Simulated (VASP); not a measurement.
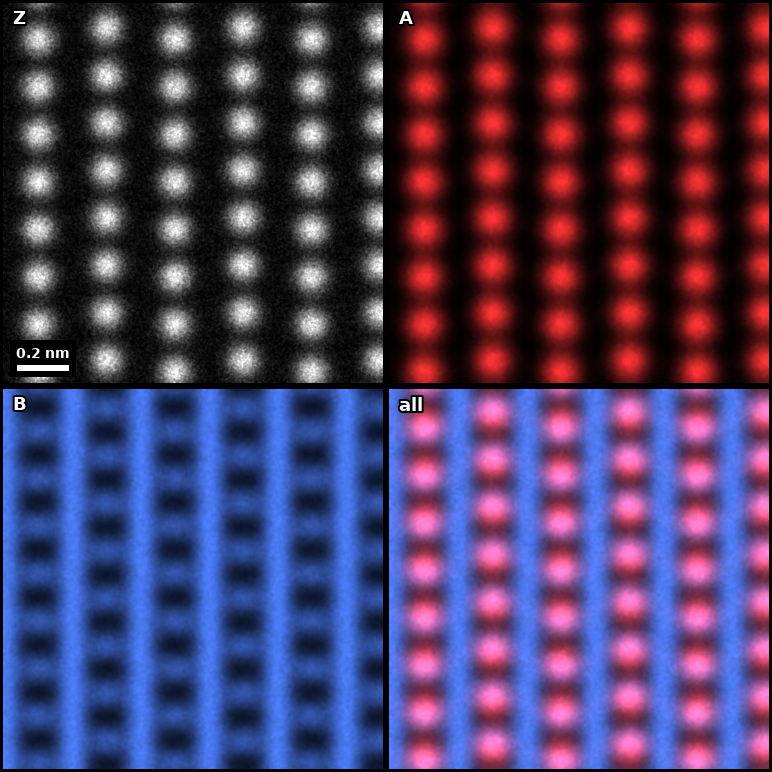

WO₃ (P4/nmm, No. 129) along [201]. Panel Z: Simulation: incoherent imaging, intensity Z^1.8 per atom, probe width 0.96 Å, thin sample. The probe carries 15 % of its weight in a tail 2.5 times as wide. Shot noise was added. The other panels are simulated element maps (the number of atoms of one element along the beam, blurred by 1.2 Å, with counting noise; each on its own scale, no channelling); the last overlays them. Atomic positions: an entry of the Crystallography Open Database, as set up for an electronic-structure calculation.

Space group P4/nmm:1 (No. 129). a = 5.303 Å, b = 5.303 Å, c = 3.935 Å, α = 90.00°, β = 90.00°, γ = 90.00°
```json
{"atom": "W", "site": "2c", "symmetry": "4mm", "x": "0.0000", "y": "0.5000", "z": "0.0664"}
{"atom": "O", "site": "2c", "symmetry": "4mm", "x": "0.0000", "y": "0.5000", "z": "0.5060"}
{"atom": "O", "site": "4d", "symmetry": "..2/m", "x": "0.2500", "y": "0.2500", "z": "0.0000"}
```

Q: Which element does each lettered map show?

A: W, B: O. The projected cell (1.84 × 5.30 Å, 90°) holds 6 columns: 4 of O and 2 of W + O. Columns shared by several elements: W + O.

Cost: the PBE single point behind this (8 atoms in its input) needed 87 s (wall time) on one MPI rank of Intel Xeon Platinum 8259CL (Skylake/Cascade Lake). Command: `mpirun -np 1 vasp_std > vasp.out`. The host was shared with other jobs, which can slow a run.
